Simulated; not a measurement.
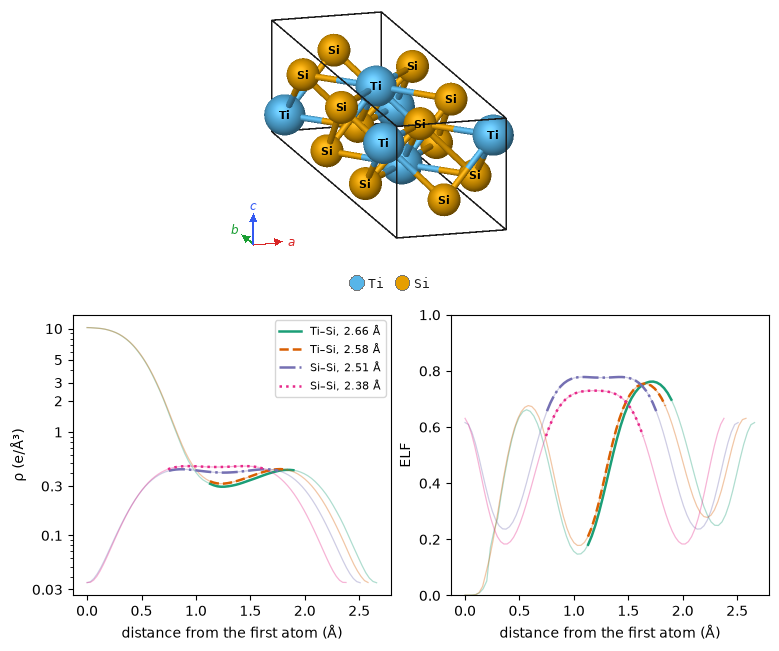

TiSi2. Valence charge density (pseudo) and ELF along straight lines between neighbouring atoms. Thin, pale parts lie inside the atomic spheres. The structure is drawn too.

Space group Cmcm; a structure from a database of computed crystals, not necessarily the ambient phase.

Level of theory: Kohn-Sham DFT of a periodic cell, r2SCAN, built-in PAW.

The density is the valence pseudo-density of a PAW calculation; it isn't the true density close to the nuclei.

Question: Compare the contacts.

Answer: Ti–Si (2.66 Å): ρ at the midpoint is about 0.3 e/Å³; the ELF peaks at about 0.75 in the valence shell of Si, 0.9 Å from its nucleus, and is about 0.45 at the midpoint.
Ti–Si (2.58 Å): ρ is about 0.32 e/Å³ halfway; the ELF peaks at about 0.75 in the valence shell of Si, 0.9 Å from its nucleus, and is about 0.45 at the midpoint.
Si–Si (2.51 Å): ρ at the midpoint is about 0.41 e/Å³; the ELF peaks at about 0.80 between the atoms.
Si–Si (2.38 Å): ρ at the midpoint is about 0.46 e/Å³; the ELF peaks at about 0.75 between the atoms.

The r2SCAN band structure behind this (6 atoms in its input) took 52 s of wall time on 2 threads of Intel Xeon at 2.5 GHz (Skylake/Cascade Lake), with a peak memory of 0.93 GiB. The host was shared with other jobs. The program was a development build.
